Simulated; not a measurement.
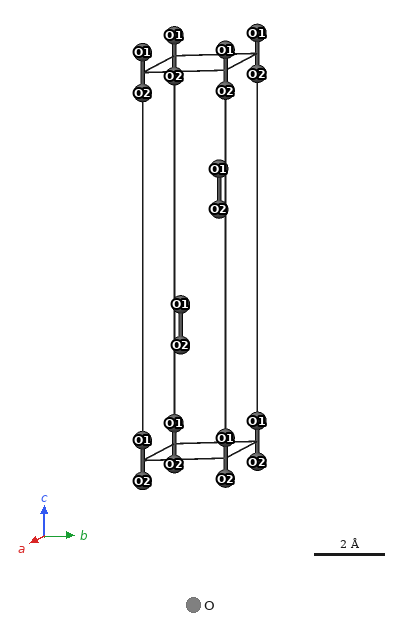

Figure 1. The input geometry of run 1 (ball-and-stick view of the cell 3 times as large as that of the calculation, set on its symmetry axes, seen slightly off an axis; atoms are numbered from 1 in the order of the input).

**O: a changed input and its effect**

System: O (2 atoms in the cell).
Method of run 1: DFT, LDA, PAW with the program's default frozen-core files, scalar-relativistic; levels and slopes on a fine mesh, independent-particle optical spectra, no spin polarisation.

The structure derives from an entry of the Crystallography Open Database. Text and figures count atoms from 1; the logs count them from 0 in places.

### Input file, run 1
```yaml
crystal:
  lattice:
    - [1.1963647448, 0.69072150746, 3.78828396719]
    - [-1.1963647448, 0.69072150746, 3.78828396719]
    - [0.0, -1.38144301492, 3.78828396719]
  atoms:
    - { symbol: O, position: [0.052549083704, 0.052549083704, 0.052549083704] }
    - { symbol: O, position: [0.947450916296, 0.947450916296, 0.947450916296] }
kpoints:
  mp_grid: { grid: [14, 14, 14] }
scf:
  occupations: { method: fermi_dirac, width: 0.08 }
hamiltonian:
  xc: lda
  pseudopotentials: { kind: paw }
output:
  forces: true
  stress: true
  eigenvalues: true
  eigenstates:
    nscf_kmesh: { grid: [24, 24, 24] }
    de_dk: true
    e_range: [-14, 14]
  optics:
    e_range: [0, 25]
    de: 0.2
    sigma: 0.1
    bands: { spectra_wanted_up_to: 25 }
    nscf_kmesh: { grid: [24, 24, 24] }
    drude_damping: 0.2
checkpoint:
  write: ck
  write_wavefunctions: false
```

Command:
```bash
dft run input.yaml --threads 1 --pin off --max-ram 3072MiB --backend cpu --events-out ev --progress --plain --runs-dir out
```

Hardware: 1 thread of Arm Neoverse V2, 112 GiB of memory available, shared host.

### Output, shortened to warnings, some set-up lines, iterations and results (run 1)
```
Basis set: ecut = 420 eV, 349 PW (Γ), FFT grids on a1−a3, a2−a3, a3
Symmetry: 12 space group operations
k-points: 288 of 2744
Initial density: superposition of atomic densities (neutral atoms: chi_scale 0, normalization atom), corrected by the library's trained network
[...]
SCF iter   1: F=—  HF=-1105.273248 eV  |F-HF|=—  |Δ(HF+E_count)|=         —  Δρ=2.13e-2  dr2=5.18e-2  ethr=1.77e-3  ⟨swp⟩=5.0  Hψ=16675  notcnv=0
SCF iter   2: F=—  HF=-1105.257512 eV  |F-HF|=—  |Δ(HF+E_count)|=   1.57e-2  Δρ=8.51e-3  dr2=5.24e-3  ethr=4.31e-4  ⟨swp⟩=2.8  Hψ=7989  notcnv=0
SCF iter   3: F=—  HF=-1105.255481 eV  |F-HF|=—  |Δ(HF+E_count)|=   2.03e-3  Δρ=9.34e-4  dr2=9.75e-5  ethr=4.37e-5  ⟨swp⟩=2.0  Hψ=5233  notcnv=0
SCF iter   4: F=—  HF=-1105.255459 eV  |F-HF|=—  |Δ(HF+E_count)|=   2.20e-5  Δρ=1.00e-4  dr2=1.43e-6  ethr=8.13e-7  ⟨swp⟩=2.3  Hψ=4221  notcnv=0
SCF iter   5: F=—  HF=-1105.255459 eV  |F-HF|=—  |Δ(HF+E_count)|=   3.13e-7  Δρ=2.06e-5  dr2=4.24e-8  ethr=1.19e-8  ⟨swp⟩=2.1  Hψ=4059  notcnv=0
SCF iter   6: F=—  HF=-1105.255459 eV  |F-HF|=—  |Δ(HF+E_count)|=   9.15e-9  Δρ=2.00e-6  dr2=2.78e-10  ethr=3.53e-10  ⟨swp⟩=2.1  Hψ=3868  notcnv=0
SCF iter   7: F=-1105.255459 eV  HF=-1105.255459 eV  |F-HF|=6.82e-13  |Δ(HF+E_count)|=  9.91e-11  Δρ=2.13e-7  dr2=3.06e-12  ethr=1.00e-12  ⟨swp⟩=5.0  Hψ=10950  notcnv=0
SCF 1 converged in 7 iterations: F = -1105.255459 eV  dr2 = 3.06e-12
NSCF: frozen V_eff on 1313 k-points
Optics k sum: 0 of 1313 k-points
Optics k sum: 66 of 1313 k-points
Optics k sum: 132 of 1313 k-points
Optics k sum: 197 of 1313 k-points
Optics k sum: 263 of 1313 k-points
Optics k sum: 329 of 1313 k-points
Optics k sum: 394 of 1313 k-points
Optics k sum: 460 of 1313 k-points
Optics k sum: 526 of 1313 k-points
Optics k sum: 591 of 1313 k-points
Optics k sum: 657 of 1313 k-points
Optics k sum: 723 of 1313 k-points
Optics k sum: 788 of 1313 k-points
Optics k sum: 854 of 1313 k-points
Optics k sum: 920 of 1313 k-points
Optics k sum: 985 of 1313 k-points
Optics k sum: 1051 of 1313 k-points
Optics k sum: 1117 of 1313 k-points
Optics k sum: 1182 of 1313 k-points
Optics k sum: 1248 of 1313 k-points
Optics k sum: 1313 of 1313 k-points
Optics k sum: 0 of 1313 k-points
Optics k sum: 66 of 1313 k-points
Optics k sum: 132 of 1313 k-points
Optics k sum: 197 of 1313 k-points
Optics k sum: 263 of 1313 k-points
Optics k sum: 329 of 1313 k-points
Optics k sum: 394 of 1313 k-points
Optics k sum: 460 of 1313 k-points
Optics k sum: 526 of 1313 k-points
Optics k sum: 591 of 1313 k-points
Optics k sum: 657 of 1313 k-points
Optics k sum: 723 of 1313 k-points
Optics k sum: 788 of 1313 k-points
Optics k sum: 854 of 1313 k-points
Optics k sum: 920 of 1313 k-points
Optics k sum: 985 of 1313 k-points
Optics k sum: 1051 of 1313 k-points
Optics k sum: 1117 of 1313 k-points
Optics k sum: 1182 of 1313 k-points
Optics k sum: 1248 of 1313 k-points
Optics k sum: 1313 of 1313 k-points
NSCF: frozen V_eff on 1313 k-points
[...]
```

The input of run 2 differs as follows (lines with − go, lines with + come):
```diff
-  pseudopotentials: { kind: paw }
+  pseudopotentials: { kind: all_electron, lapw: { basis_error: 0.001 } }
```

How does run 2 compare with run 1?

The total energies belong to different models, so their difference says nothing on which is more stable or more accurate. The pressure goes from −0.01 to 0.90 GPa. The largest force goes from 0.001 to 0.280 eV/Å. The plane waves at Γ go from 349 to 1171. On the same kind of shared host run 2 took about 7.1 times as long.

### Output, shortened to warnings, some set-up lines, iterations and results (run 2)
```
Basis set: ecut = 912.0702584799342 eV, 1171 PW (Γ), FFT grids on a1−a3, a2−a3, a3, exchange–correlation at level 2
Symmetry: 12 space group operations
k-points: 288 of 2744
Initial density: superposition of atomic densities (chi_scale 0.1, normalization cell)
[...]
SCF iter   1: F=—  HF=-4067.479990 eV  |F-HF|=—  |Δ(HF+E_count)|=         —  Δρ=6.54e-2  dr2=4.82e-1  ethr=3.09e-3  ⟨swp⟩=2.0  Hψ=23601  notcnv=0
SCF iter   2: F=—  HF=-4067.256944 eV  |F-HF|=—  |Δ(HF+E_count)|=   2.23e-1  Δρ=2.95e-2  dr2=8.12e-2  ethr=3.01e-3  ⟨swp⟩=3.0  Hψ=11518  notcnv=0
SCF iter   3: F=—  HF=-4067.214698 eV  |F-HF|=—  |Δ(HF+E_count)|=   4.22e-2  Δρ=3.45e-3  dr2=9.11e-4  ethr=5.70e-6  ⟨swp⟩=2.0  Hψ=17499  notcnv=0
SCF iter   4: F=—  HF=-4067.214443 eV  |F-HF|=—  |Δ(HF+E_count)|=         —  Δρ=3.99e-4  dr2=8.40e-6  ethr=5.70e-6  ⟨swp⟩=3.0  Hψ=8700  notcnv=0
SCF iter   5: F=—  HF=-4067.214443 eV  |F-HF|=—  |Δ(HF+E_count)|=   1.65e-7  Δρ=3.56e-5  dr2=4.59e-8  ethr=5.25e-8  ⟨swp⟩=3.0  Hψ=8799  notcnv=0
SCF iter   6: F=—  HF=-4067.214443 eV  |F-HF|=—  |Δ(HF+E_count)|=   3.57e-8  Δρ=3.69e-6  dr2=6.66e-10  ethr=2.87e-10  ⟨swp⟩=3.5  Hψ=8309  notcnv=0
SCF iter   7: F=-4067.214443 eV  HF=-4067.214443 eV  |F-HF|=8.59e-11  |Δ(HF+E_count)|=  9.40e-10  Δρ=3.66e-7  dr2=9.81e-12  ethr=4.16e-12  ⟨swp⟩=3.1  Hψ=8524  notcnv=0
SCF 1 converged in 7 iterations: F = -4067.214443 eV  dr2 = 9.81e-12
NSCF: frozen V_eff on 1313 k-points
NSCF: frozen V_eff on 1313 k-points
SCF converged after 7 iterations
Free energy (F): -4067.214443 eV
Harris-Foulkes:  -4067.214443 eV  (|F-HF|=8.59e-11)
Internal energy: -4067.200865 eV  (E = F + TS)
E sigma→0 (E₀):  -4067.207654 eV
Entropy (-TS):   -0.013579 eV (-6.789 meV/atom)
Fermi energy:    4.431697 eV
--- Per-component energies (eV) ---
  E_band       = -2082.345358
  E_kinetic    = 4053.635757
  E_xc         = -434.090878
  E_electrostatic = -7686.745744  (all electrons and nuclei)
  E_smearing   = -0.013579  (= −TS)
  E_closure    = 0.000000  (closes the sum)
  E_atoms      = -4055.928987  (free atoms, spherical and without spin; not in F)
  Σ components = -4067.214443   (vs F -4067.214443, Δ=0.00e0)
  Basis errors (estimates in eV, not in F): energy 5.3e-4 per atom: plane waves 5.2e-4 (3.4e-4 summed), levels above the bands 1.0e-95, relativity 2.4e-8, radial functions 1.5e-5, core shells 0.0e0; eigenvalues (radial functions only) 2.1e-6; not estimated: angular momenta, meshes, grids; target …
--- Forces (eV/Å), atoms counted from 1 ---
  atom   1  O      0.00000000     0.00000000     0.28009331
  atom   2  O      0.00000000    -0.00000000    -0.28009331
  max |Σ_I F_I| component: 1.45e-18 eV/Å
--- Stress (GPa, compression-positive) ---
       -0.096198       0.000000       0.000000
        0.000000      -0.096198       0.000000
        0.000000       0.000000       2.895723
  P = ⅓ Tr σ = 0.9011 GPa (9.011 kbar)
--- Fermi surface from the table of eigenstates, both spin states counted (twice the sheets' area in a run without spin) ---
  How far the three rows differ hints at the mesh's error and does not bound it.
  reading                E - E_F (eV)   area (Å⁻²)  resistivity times mean free path along x, y, z (Ω·m²), under one mean free path over the surface
  by tetrahedra                0.0084       33.440  6.1253e-16  6.1253e-16  6.0977e-14
  by the states' slopes        0.0079       33.118  6.1854e-16  6.1854e-16  6.0802e-14
  on every second point        0.0100       33.253  6.1616e-16  6.1616e-16  5.7910e-14
```

### The two runs side by side

```tsv
quantity	run 1	run 2
outcome	converged	converged
free energy per atom (eV)	−552.6277	−2033.6072
energy per atom, smearing taken to zero (eV)	−552.6243	−2033.6038
pressure (GPa)	−0.01	0.90
largest force (eV/Å)	0.001	0.280
irreducible k-points	288	288
plane waves at Γ	349	1171
wall time (shared host)	2 min	14 min
```

For both runs: Warnings: the optical spectrum is taken on partly filled bands.
